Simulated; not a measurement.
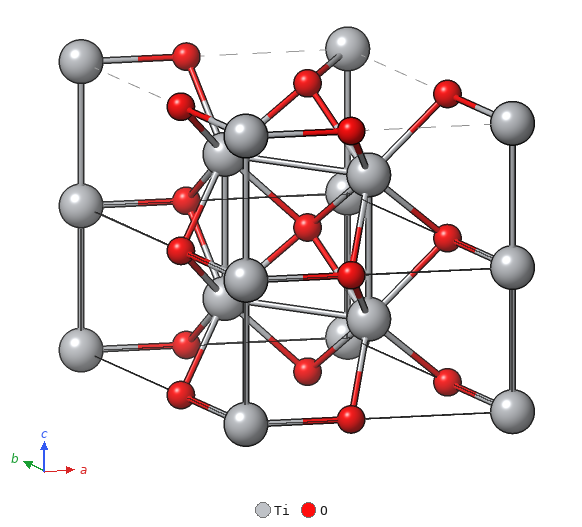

Crystal structure, ball-and-stick style, seen from a general direction. The structure is repeated 1×1×2 times; solid lines mark one conventional unit cell. Cell: a = 4.958 Å, b = 4.958 Å, c = 2.836 Å, α = 90.00°, β = 90.00°, γ = 120.00°.

Give a description of the structure.

- Chemical formula TiO.
- It is primitive hexagonal, space group P-62m (No. 189).
- Content of the cell: 3 Ti, 3 O (Z = 3).
- Around each O lie five Ti at about 2.0 to 2.1 Å. Ti takes two kinds of site: 2d with six O and five Ti (about 2.1 Å to O, 2.9 Å to Ti); 1a with three O and two Ti in a distorted trigonal bipyramidal arrangement (about 2.0 Å to O, 2.8 Å to Ti). Some metal-metal contacts may not be counted.
- The bonds build a three-dimensional framework.

It goes back to a structure listed in the Materials Project. This is the structure after a relaxation with the program, DFT PBEsol, scalar-relativistic, plane waves, PAW.

Time and hardware: a run of the PBEsol cell relaxation behind this (6 atoms in its input) needed 3.7 min on one thread of Arm Neoverse V1, with a peak memory of 0.48 GiB. The host was shared, and the program was a development build.
